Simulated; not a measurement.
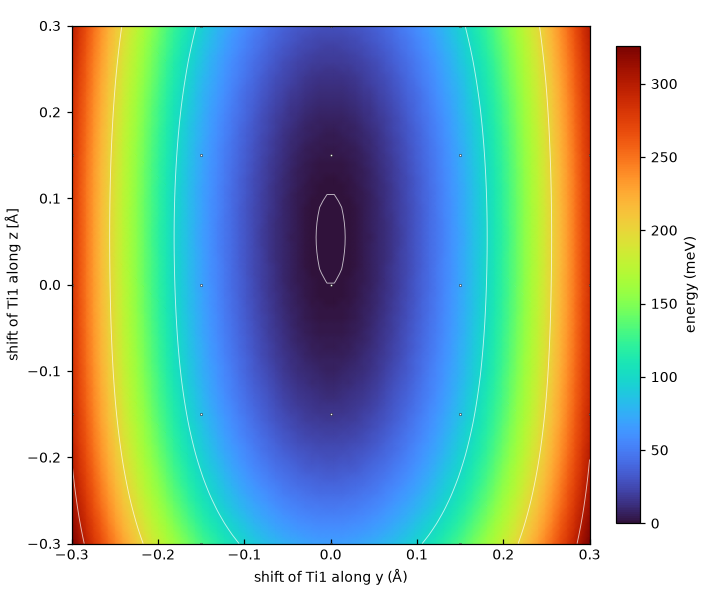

Energy landscape of TiSi (Amm2, No. 38; 2 atoms in the cell). 
- Atom Ti1 is moved over a plane while all other atoms and the cell stay fixed (its periodic images move with it) (x along [1 0 0], y along [0 1 0], z along [0 0 1] of the conventional cell).
- Coordinates scanned: (1) shift of Ti1 along y; (2) shift of Ti1 along z.
- Grid: 5 × 5 points; 15 points were computed and 10 follow by symmetry.
- Points are written as (first, second).
- Energies are in meV per cell, from the lowest grid point.
- The reference cell is the one listed in the database, not relaxed at this level.
- Level of theory: DFT PBEsol, scalar-relativistic, plane waves, PAW. Settings: cutoff 420 eV, k-mesh 12×18×18 in the order of the run's cell vectors, gaussian smearing 0.15 eV, no spin polarisation.

In the figure: a smooth colour map with a few white contour lines, dots at the grid points. Between grid points the surface is interpolated. 

Q: Summarise what can be read from the map.

A: The lowest grid point is at (0.00 Å, 0.00 Å). No other kind of well shows on this grid. The highest grid point, (−0.30 Å, −0.30 Å), lies 326 meV above the lowest. Near the minimum the curvatures are about 0.75 and 6.2 eV/Å² along the soft and the stiff direction.
